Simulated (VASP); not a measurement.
# Geometry relaxation of NaH (part 1 of 2)

The run: geometry relaxation of NaH (Fm-3m, 2 atoms in the cell). Method and program: Kohn-Sham DFT of a periodic cell, LDA, VASP PAW LDA potentials, recommended, no spin polarisation (VASP 6.6.1).

The structure derives from an entry of the Crystallography Open Database.

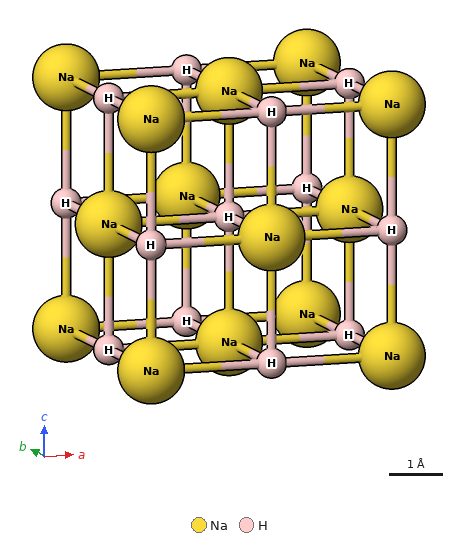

Figure 1. The starting structure (ball-and-stick view of the cell 4 times as large as that of the calculation, set on its symmetry axes, seen slightly off an axis). Near neighbours in the crystal (not all of them lie inside the picture): Na has 6 H at 2.44 Å; H has 6 Na at 2.44 Å.

Summary:

```json
{"quantity": "outcome", "value": "converged"}
{"quantity": "space group (tolerance 0.01 Å)", "value": "Fm-3m (225)"}
{"quantity": "electrons treated", "value": "8"}
{"quantity": "free energy", "value": "−5.4093 eV"}
{"quantity": "Fermi energy", "value": "−0.707 eV"}
{"quantity": "gap on the k-point mesh", "value": "3.57 eV"}
{"quantity": "pressure", "value": "0.01 GPa"}
{"quantity": "final volume", "value": "25.78 Å³"}
{"quantity": "largest force (length of the vector) at the end", "value": "under 0.001 eV/Å"}
{"quantity": "final cell", "value": "a = 3.316 Å, b = 3.316 Å, c = 3.316 Å, α = 60.00°, β = 60.00°, γ = 60.00°"}
{"quantity": "hardware", "value": "1 thread of Intel Xeon (Sapphire Rapids), 256 GiB of memory available, shared host"}
{"quantity": "wall time", "value": "16 s"}
{"quantity": "peak memory", "value": "0.14 GiB"}
```

The volume changed by more than 5 % on the plane waves of the start, so the result carries a basis error; a second relaxation from the end is advised.

INCAR:
```
PREC = Accurate
ENCUT = 600
EDIFF = 1E-6
ISMEAR = 0
SIGMA = 0.03
LREAL = F
LASPH = T
NELM = 80
ALGO = Normal
ISIF = 3
LWAVE = F
LCHARG = F
GGA = CA
IBRION = 2
NSW = 90
EDIFFG = -0.01
```

KPOINTS:
```
Automatic mesh
0
Gamma
  10 10 10
```

POSCAR:
```
NaH
1.0
    0.0000000000      2.4400000000      2.4400000000
    2.4400000000      0.0000000000      2.4400000000
    2.4400000000      2.4400000000      0.0000000000
Na H
1 1
Direct
    0.0000000000      0.0000000000      0.0000000000
    0.5000000000      0.5000000000      0.5000000000
```

Launch command:
```bash
cat potpaw_LDA.64/Na_pv/POTCAR potpaw_LDA.64/H/POTCAR > POTCAR
mpirun -np 1 vasp_std > vasp.out
```

OSZICAR:
```
N       E                     dE             d eps       ncg     rms          rms(c)
DAV:   1     0.193079979206E+02    0.19308E+02   -0.53286E+03   752   0.110E+03
DAV:   2    -0.521980946357E+01   -0.24528E+02   -0.24204E+02   792   0.138E+02
DAV:   3    -0.578819980739E+01   -0.56839E+00   -0.56839E+00  1016   0.282E+01
DAV:   4    -0.579013411885E+01   -0.19343E-02   -0.19343E-02   944   0.149E+00
DAV:   5    -0.579014279856E+01   -0.86797E-05   -0.86797E-05  1008   0.868E-02    0.298E+00
DAV:   6    -0.546811575007E+01    0.32203E+00   -0.41416E-01   856   0.394E+00    0.135E+00
DAV:   7    -0.537900442068E+01    0.89111E-01   -0.35200E-01   856   0.263E+00    0.303E-01
DAV:   8    -0.538008753026E+01   -0.10831E-02   -0.64424E-03   752   0.120E+00    0.580E-02
DAV:   9    -0.537997160210E+01    0.11593E-03   -0.97183E-04  1024   0.406E-01    0.186E-02
DAV:  10    -0.537995585514E+01    0.15747E-04   -0.59095E-05   824   0.634E-02    0.281E-03
DAV:  11    -0.537995622442E+01   -0.36928E-06   -0.16954E-06   880   0.914E-03
   1 F= -.53799562E+01 E0= -.53799562E+01  d E =-.537996E+01
       N       E                     dE             d eps       ncg     rms          rms(c)
DAV:   1    -0.543924296272E+01   -0.59287E-01   -0.14030E+00   752   0.243E+01    0.138E+00
DAV:   2    -0.540674155406E+01    0.32501E-01   -0.36450E-02   752   0.409E+00    0.713E-01
DAV:   3    -0.539498300800E+01    0.11759E-01   -0.16663E-02   760   0.261E+00    0.682E-02
DAV:   4    -0.539429307375E+01    0.68993E-03   -0.55829E-04   816   0.519E-01    0.132E-02
DAV:   5    -0.539424742223E+01    0.45652E-04   -0.40430E-05   808   0.137E-01    0.373E-03
DAV:   6    -0.539424424371E+01    0.31785E-05   -0.20998E-06   416   0.272E-02    0.809E-04
DAV:   7    -0.539424417785E+01    0.65862E-07   -0.15708E-07   400   0.693E-03
   2 F= -.53942442E+01 E0= -.53942442E+01  d E =-.142880E-01
       N       E                     dE             d eps       ncg     rms          rms(c)
DAV:   1    -0.558049154405E+01   -0.18625E+00   -0.51807E+00   752   0.460E+01    0.271E+00
DAV:   2    -0.545603268266E+01    0.12446E+00   -0.14497E-01   752   0.829E+00    0.140E+00
DAV:   3    -0.541154834381E+01    0.44484E-01   -0.61269E-02   760   0.510E+00    0.146E-01
DAV:   4    -0.540886908246E+01    0.26793E-02   -0.20151E-03   816   0.990E-01    0.230E-02
DAV:   5    -0.540870698091E+01    0.16210E-03   -0.18836E-04   784   0.299E-01    0.792E-03
DAV:   6    -0.540869880399E+01    0.81769E-05   -0.42193E-06   800   0.313E-02    0.149E-03
DAV:   7    -0.540869846620E+01    0.33779E-06   -0.23212E-07   376   0.940E-03
   3 F= -.54086985E+01 E0= -.54086985E+01  d E =-.287422E-01
       N       E                     dE             d eps       ncg     rms          rms(c)
DAV:   1    -0.542072569384E+01   -0.12027E-01   -0.36149E-01   752   0.127E+01    0.692E-01
DAV:   2    -0.541251356017E+01    0.82121E-02   -0.90995E-03   752   0.208E+00    0.358E-01
DAV:   3    -0.540952317197E+01    0.29904E-02   -0.42509E-03   760   0.135E+00    0.336E-02
DAV:   4    -0.540934671799E+01    0.17645E-03   -0.15916E-04   816   0.279E-01    0.609E-03
DAV:   5    -0.540933765037E+01    0.90676E-05   -0.65128E-06   808   0.546E-02    0.203E-03
DAV:   6    -0.540933640540E+01    0.12450E-05   -0.10910E-06   384   0.214E-02    0.393E-04
DAV:   7    -0.540933639652E+01    0.88789E-08   -0.42547E-08   376   0.334E-03
   4 F= -.54093364E+01 E0= -.54093364E+01  d E =-.293802E-01
```

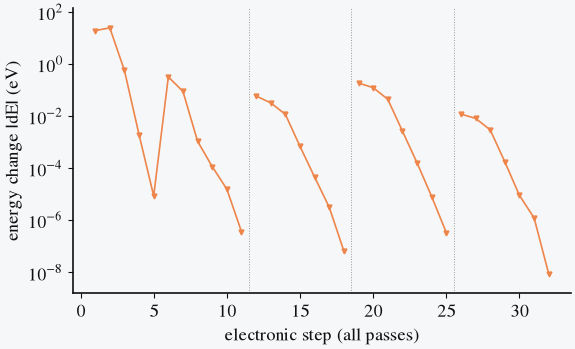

Figure 2. Convergence of the self-consistent field: energy change |dE| against the electronic step. Each stretch between dotted lines is the SCF of one geometry step of a relaxation. The 4 ionic steps take 7 to 11 electronic steps each. The density is held fixed in the first few steps, and dE rises again when its update begins.

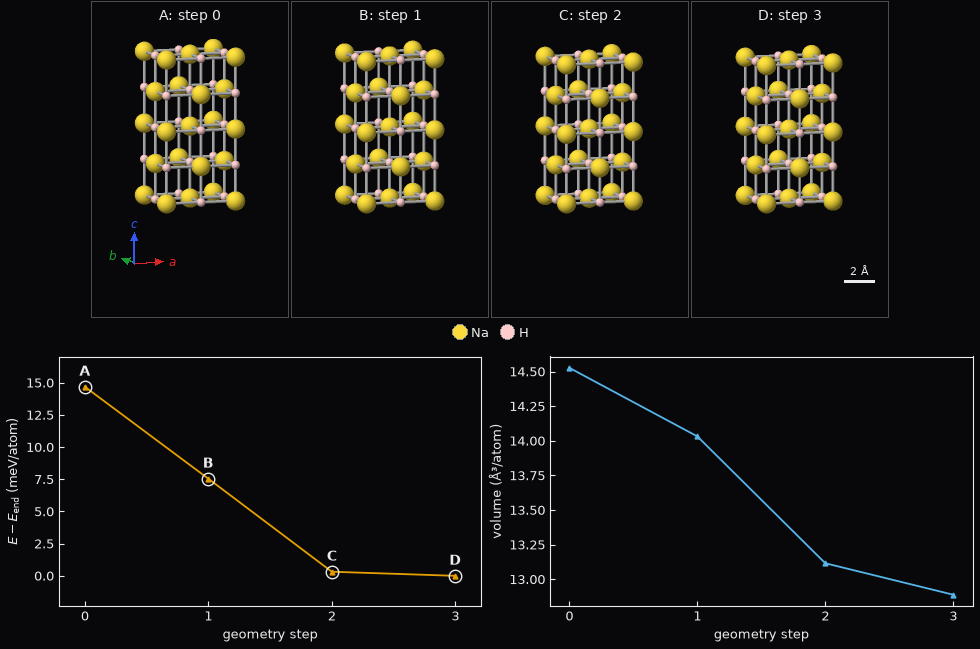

Figure 3. Frames of the relaxation (ball-and-stick view of the cell 4 times as large as that of the calculation, set on its symmetry axes, repeated 1 × 1 × 2, seen slightly off an axis) above the curves, on which the letters mark them (steps are counted from 0).

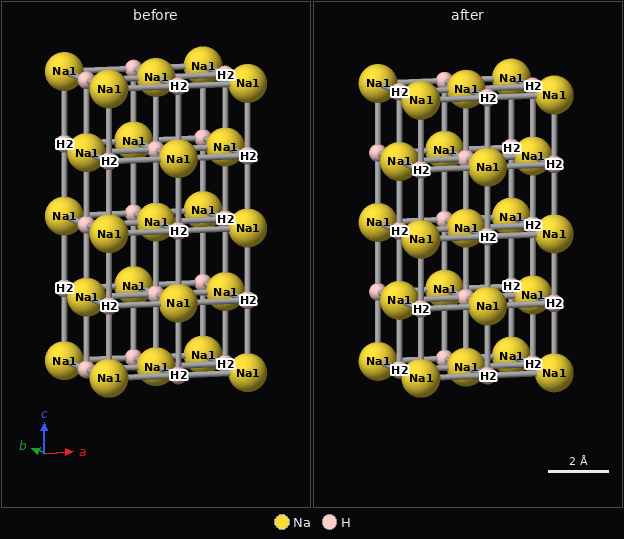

Figure 4. Before (left) and after (right) the relaxation, at one scale (ball-and-stick view of the cell 4 times as large as that of the calculation, set on its symmetry axes, repeated 1 × 1 × 2, seen slightly off an axis). The energy falls by 14.7 meV per atom in 3 geometry steps. All forces vanish by symmetry, so only the cell relaxes. No atom moves by more than 0.005 Å relative to the cell. The volume changes by −11.3 %, with a = b = c 4.880 → 4.689 Å (−3.9 %). Distances before and after: Na1–H2 2.440 → 2.345 Å. The space group stays Fm-3m (No. 225). (Atoms are counted from 1 in the order of the input.)

Parts of OUTCAR:
```
PREC = Accurate
   ENCUT = 600
   EDIFF = 1E-6
   ISMEAR = 0
   LREAL = F
   LASPH = T
   NELM = 80
   ISIF = 3
   GGA = CA
   IBRION = 2
   NSW = 90
   EDIFFG = -0.01

 ion  position               nearest neighbor table
   1  0.000  0.000  0.000-
   2  0.500  0.500  0.500-

  LATTYP: Found a face centered cubic cell.
 ALAT       =     4.8800000000

  Lattice vectors:

 A1 = (   0.0000000000,   2.4400000000,   2.4400000000)
 A2 = (   2.4400000000,   0.0000000000,   2.4400000000)
 A3 = (   2.4400000000,   2.4400000000,   0.0000000000)

Analysis of symmetry for initial positions (statically):
=====================================================================
 Subroutine PRICEL returns:
 Original cell was already a primitive cell.

 Routine SETGRP: Setting up the symmetry group for a
 face centered cubic supercell.

 Subroutine GETGRP returns: Found 48 space group operations
 (whereof 48 operations were pure point group operations)
 out of a pool of 48 trial point group operations.

The static configuration has the point symmetry O_h .

Analysis of symmetry for dynamics (positions and initial velocities):
=====================================================================
 Subroutine PRICEL returns:
 Original cell was already a primitive cell.

 Routine SETGRP: Setting up the symmetry group for a
 face centered cubic supercell.

 Subroutine GETGRP returns: Found 48 space group operations
 (whereof 48 operations were pure point group operations)
 out of a pool of 48 trial point group operations.

The dynamic configuration has the point symmetry O_h .

 Subroutine INISYM returns: Found 48 space group operations
 (whereof 48 operations are pure point group operations),
 and found     1 'primitive' translations

----------------------------------------------------------------------------------------

                                     Primitive cell

  volume of cell :      29.0536

  direct lattice vectors                    reciprocal lattice vectors
     0.000000000  2.440000000  2.440000000    -0.204918033  0.204918033  0.204918033
     2.440000000  0.000000000  2.440000000     0.204918033 -0.204918033  0.204918033
     2.440000000  2.440000000  0.000000000     0.204918033  0.204918033 -0.204918033

  length of vectors
     3.450681092  3.450681092  3.450681092     0.354928444  0.354928444  0.354928444

  position of ions in fractional coordinates (direct lattice)
     0.000000000  0.000000000  0.000000000
     0.500000000  0.500000000  0.500000000

  ion indices of the primitive-cell ions
   primitive index   ion index
                 1           1
                 2           2

----------------------------------------------------------------------------------------

 KPOINTS: Automatic mesh

Automatic generation of k-mesh.
 Grid dimensions read from file:
 generate k-points for:   10   10   10

 Generating k-lattice:

  Cartesian coordinates                     Fractional coordinates (reciprocal lattice)
    -0.020491803  0.020491803  0.020491803     0.100000000  0.000000000  0.000000000
     0.020491803 -0.020491803  0.020491803     0.000000000  0.100000000  0.000000000
     0.020491803  0.020491803 -0.020491803     0.000000000  0.000000000  0.100000000

  Length of vectors
     0.035492844  0.035492844  0.035492844

  Shift w.r.t. Gamma in fractional coordinates (k-lattice)
     0.000000000  0.000000000  0.000000000

 Subroutine IBZKPT returns following result:
 ===========================================

 Found     47 irreducible k-points:

 Following reciprocal coordinates:
            Coordinates               Weight
  0.000000  0.000000  0.000000      1.000000
  0.100000  0.000000  0.000000      8.000000
  0.200000  0.000000  0.000000      8.000000
  0.300000  0.000000  0.000000      8.000000
  0.400000  0.000000  0.000000      8.000000
  0.500000  0.000000  0.000000      4.000000
  0.100000  0.100000  0.000000      6.000000
  0.200000  0.100000  0.000000     24.000000
  0.300000  0.100000  0.000000     24.000000
  0.400000  0.100000  0.000000     24.000000
  0.500000  0.100000  0.000000     24.000000
 -0.400000  0.100000  0.000000     24.000000
 -0.300000  0.100000  0.000000     24.000000
 -0.200000  0.100000  0.000000     24.000000
 -0.100000  0.100000  0.000000     12.000000
  0.200000  0.200000  0.000000      6.000000
  0.300000  0.200000  0.000000     24.000000
  0.400000  0.200000  0.000000     24.000000
  0.500000  0.200000  0.000000     24.000000
 -0.400000  0.200000  0.000000     24.000000
 -0.300000  0.200000  0.000000     24.000000
 -0.200000  0.200000  0.000000     12.000000
  0.300000  0.300000  0.000000      6.000000
  0.400000  0.300000  0.000000     24.000000
 [... further k-points ...]
```
